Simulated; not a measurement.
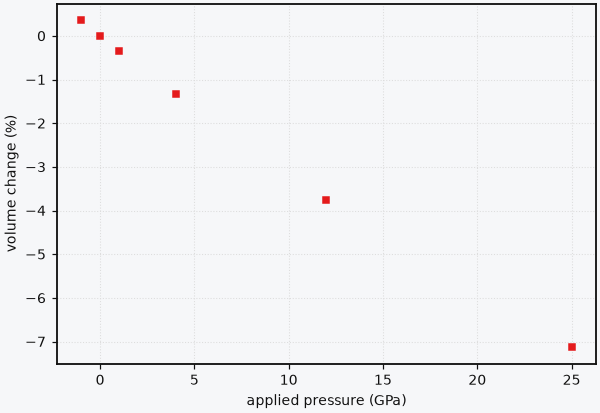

The figure shows the volume change against applied pressure for Ta₄N₅, space group I4/m (No. 87).

The given structure:
```cif
data_structure
_symmetry_space_group_name_H-M 'P 1'
_symmetry_Int_Tables_number 1
_cell_length_a 5.3239
_cell_length_b 5.3239
_cell_length_c 5.3239
_cell_angle_alpha 99.331
_cell_angle_beta 99.331
_cell_angle_gamma 132.511
_cell_volume 101.82
loop_
_atom_site_label
_atom_site_type_symbol
_atom_site_fract_x
_atom_site_fract_y
_atom_site_fract_z
_atom_site_occupancy
Ta1 Ta 0.78370 0.60500 0.38870 1
Ta2 Ta 0.39500 0.78370 0.17870 1
Ta3 Ta 0.60500 0.21630 0.82130 1
Ta4 Ta 0.21630 0.39500 0.61130 1
N1 N 0.50000 0.50000 0.00000 1
N2 N 0.90810 0.30710 0.21510 1
N3 N 0.69290 0.90810 0.60100 1
N4 N 0.30710 0.09190 0.39900 1
N5 N 0.09190 0.69290 0.78490 1
```

Method: volume, enthalpy and cell of a crystal along a series of hydrostatic pressures at zero temperature, keeping its symmetry; changes are against the given cell; the k mesh follows the cell and the gap; plane waves with PAW datasets, Γ-centred k mesh; energies extrapolated to zero smearing. Level: PBE, no spin polarisation.

wave cutoff 420 eV; occupations Gaussian; k mesh at zero pressure 10×10×10; smearing width at zero pressure 0.1 eV.

From this curve and the settings, what does the calculation give for the change of a and enthalpy change at the same points?

The change of a falls from 0.12 % at applied pressure −1 GPa to −2.54 % at 25 GPa. The enthalpy change rises from −0.07 eV/atom at applied pressure −1 GPa to 1.70 eV/atom at 25 GPa.

```csv
applied pressure (GPa),change of a (%),enthalpy change (eV/atom)
-1,0.12,-0.07
0,0.00,0.00
1,-0.12,0.07
4,-0.47,0.28
12,-1.32,0.83
25,-2.54,1.70
```

Caveats: no spin polarisation, a magnetic state may lie lower; odd electron count without spin.

Cost: 6 timed runs behind this (inputs of 9 atoms) took 1.8 to 3.4 min of wall time each (median 2 min), on 2 threads of Intel Xeon Platinum 8259CL (Skylake/Cascade Lake). Of these: PBE cell relaxation, 3.4 min. Launch command: `dft run input.yaml --threads 2 --pin off --max-ram 5120MiB --backend cpu --events-out ev --progress --plain --runs-dir out`. The hosts were shared with other jobs. The program was a development build.
